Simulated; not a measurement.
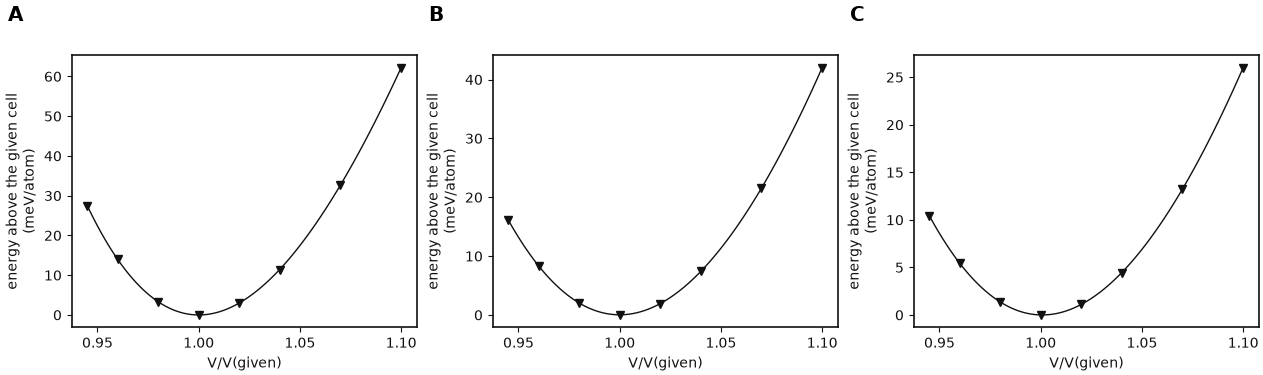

Each panel shows the energy above the given cell against V/V(given) for one of these solids: LaMg₃, Fm-3m (No. 225), 26.5 Å³/atom; LaNbO₄, I4_1/a (No. 88), 14.4 Å³/atom; LaSi₂Ir₂, I4/mmm (No. 139), 17.8 Å³/atom.

How it was computed, with an electronic-structure code: plane-wave density functional theory, PAW datasets, Gaussian smearing 0.05 eV: equation of state, the given cell scaled in volume with shape and atoms relaxed at each volume (as far as symmetry leaves them free); third-order Birch-Murnaghan fit. Level: PBE, no spin polarisation.

Which panel belongs to which solid?

A is LaSi₂Ir₂ (energy above the given cell from 0.00 meV/atom to 62.20 meV/atom, V0 17.78 Å³/atom, B0 142 GPa); B is LaNbO₄ (energy above the given cell from 0.00 meV/atom to 42.02 meV/atom, V0 14.43 Å³/atom, B0 108 GPa); C is LaMg₃ (energy above the given cell from 0.00 meV/atom to 26.01 meV/atom, V0 26.47 Å³/atom, B0 37.2 GPa).

Cost: 24 of the runs behind this (inputs of 4 to 12 atoms) took 2.7 to 82 s of wall time each (median 53 s), on 2 to 4 threads of various AMD EPYC, Arm Neoverse and Intel Xeon processors. The hosts were shared with other jobs. The program was a development build.
